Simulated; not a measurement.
Consider MgSe (interface cell).

```xyz
24
Lattice="4.2391 0.0000 0.0000 -2.1196 3.6712 0.0000 0.0000 0.0000 41.5008" Properties=species:S:1:pos:R:3 pbc="T T T"
Se    2.1196    1.2237    2.1551
Mg    0.0000    2.4475    1.2882
Mg    2.1196    1.2237    4.7527
Se    0.0000    0.0000    5.6171
Mg    0.0000    0.0000    8.2142
Se    2.1196    1.2237   12.5399
Se    0.0000    2.4475    9.0787
Mg    0.0000    2.4475   11.6754
Mg    2.1196    1.2237   15.1366
Se    0.0000    0.0000   16.0010
Mg    0.0000    0.0000   18.5977
Se    0.0000    2.4475   19.4464
Mg    2.1196    1.2237   39.3489
Se    0.0000    2.4475   40.1985
Se    2.1196    1.2237   36.7514
Mg    0.0000    0.0000   35.8861
Se    0.0000    0.0000   33.2890
Mg    2.1196    1.2237   28.9634
Mg    0.0000    2.4475   32.4245
Se    0.0000    2.4475   29.8278
Se    2.1196    1.2237   26.3671
Mg    0.0000    0.0000   25.5030
Se    0.0000    0.0000   22.9063
Mg    0.0000    2.4475   22.0390
```

The calculation used an electronic-structure code, DFT PBE, scalar-relativistic, plane waves, PAW.

### What can the converged valence pseudo-density and electron localisation function tell about the bonding?

Mg–Se (2.59 Å): ρ is about 0.35 e/Å³ halfway; the ELF peaks at about 0.85 in the valence shell of Se, 1.2 Å from its nucleus, and falls to about 0.05 next to Mg; an ionic contact with no shared pair.

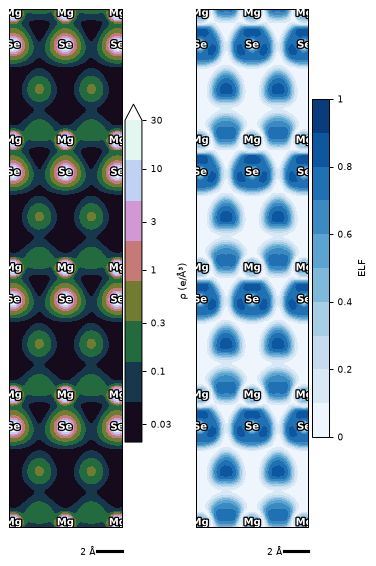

Computed valence pseudo-density and electron localisation function on the (100) plane of the calculation cell, in this order. 

Core electrons are frozen (PAW), and the valence fields are smoothed inside the atomic spheres.

Run time: the PBE cell relaxation behind this (24 atoms in its input) needed 3.8 min (wall time) on 2 threads of Arm Neoverse V1, with a peak memory of 1.7 GiB. Command: `dft run input.yaml --threads 2 --pin off --max-ram 5120MiB --backend cpu --events-out ev --progress --plain --runs-dir out`. The host was shared, and the program was a development build.
